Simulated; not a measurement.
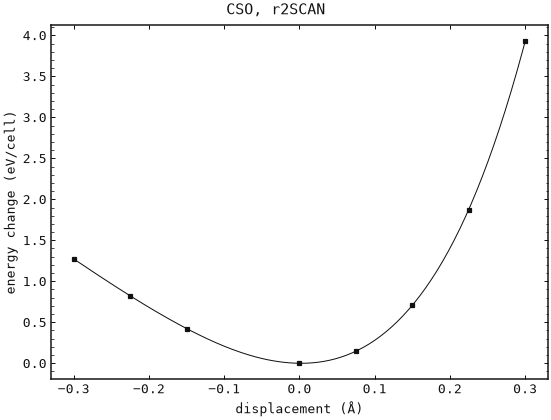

The figure shows the energy change against displacement for CSO, space group R3m (No. 160).

The given structure:
```
CELL_PARAMETERS angstrom
3.29399 1.90179 2.02352
-3.29399 1.90179 2.02352
0.00000 -3.80357 2.02352
ATOMIC_POSITIONS crystal
C 0.79770 0.79770 0.79770
S 0.54100 0.54100 0.54100
O 0.99149 0.99149 0.99149
```

How it was computed, with an electronic-structure code: all atoms of one element of a crystal moved along a line, all else fixed, by plane-wave density functional theory with PAW datasets, free energies less that of the undisturbed cell; scalar-relativistic. Level: r2SCAN, no spin polarisation.

wave cutoff 500 eV; k mesh 6×6×6; occupations Gaussian; smearing width 0.05 eV; k shift (0, 0, 0) (mesh steps); start as given; moved element S; direction (0, 0, 1) (Cartesian unit vector).

Give the values behind the plot as a table.

```csv
displacement (Å),energy change (eV/cell)
-0.300,1.27
-0.225,0.82
-0.150,0.42
0.000,0.00
0.075,0.15
0.150,0.71
0.225,1.88
0.300,3.93
```

Note: atoms far too close at some points of the scan; reference crystal is not relaxed.

Timing: 8 of the runs behind this (r2SCAN single point; inputs of 3 atoms) took 3.8 to 4.7 s of wall time each (median 4 s), on one thread (processor not recorded). The program was a development build.
